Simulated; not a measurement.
```
In Ag
1.0
     6.82507    0.00000    0.00000
     0.00000    6.82507    0.00000
     0.00000    0.00000    5.69970
In Ag
8 4
Direct
  0.65543 0.15543 0.00000
  0.15543 0.65543 0.50000
  0.34457 0.15543 0.50000
  0.84457 0.65543 0.00000
  0.34457 0.84457 0.00000
  0.84457 0.34457 0.50000
  0.15543 0.34457 0.00000
  0.65543 0.84457 0.50000
  0.00000 0.00000 0.75000
  0.50000 0.50000 0.25000
  0.00000 0.00000 0.25000
  0.50000 0.50000 0.75000
```

Space group I4/mcm.

All numbers below come from an electronic-structure code, DFT PBEsol, scalar-relativistic, plane waves, PAW.

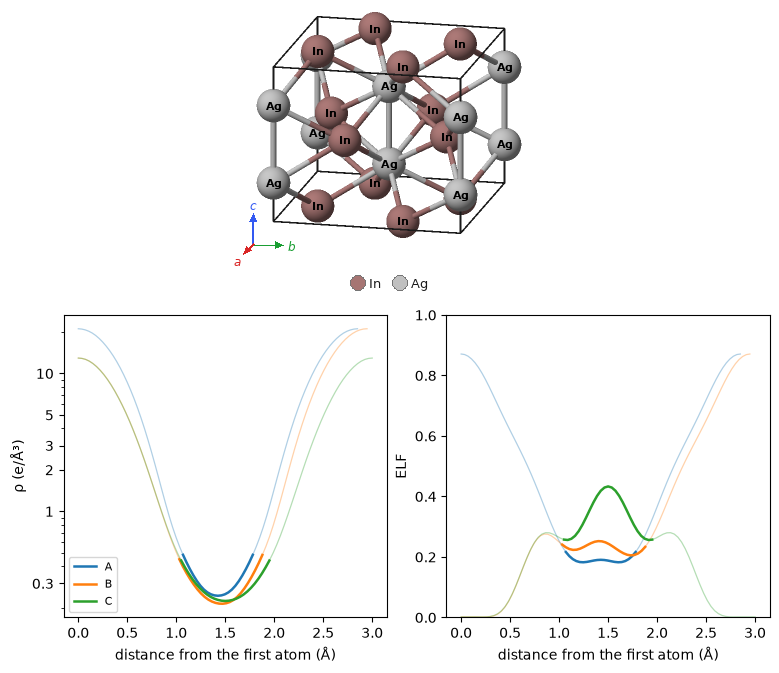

In2Ag. Valence pseudo-density and ELF along straight lines between neighbouring atoms. Thin, pale parts lie inside the atomic spheres. The structure is drawn too.

Core electrons are frozen (PAW), and the valence fields are smoothed inside the atomic spheres.

### Which curve belongs to which contact (Ag–Ag, In–Ag and In–In)? The first atom named is at distance zero.

Curve A: Ag–Ag (2.85 Å): ρ is about 0.24 e/Å³ halfway; the ELF is about 0.20 at the midpoint (no shared electron pair shows on this line). Curve B: In–Ag (2.95 Å): ρ is about 0.21 e/Å³ halfway; the ELF is about 0.25 at the midpoint; no shared electron pair shows on this line. Curve C: In–In (3.00 Å): the density is about 0.22 e/Å³ at the midpoint; the ELF is about 0.45 at the midpoint.

Time and hardware: the run behind this (6 atoms in its input) took 1.8 min of wall time on one thread of Arm Neoverse V2, with a peak memory of 0.61 GiB. The command was `dft run input.yaml --threads 1 --pin off --max-ram 2560MiB --backend cpu --events-out ev --progress --plain --runs-dir out`. The host was shared with other jobs. The program was a development build.
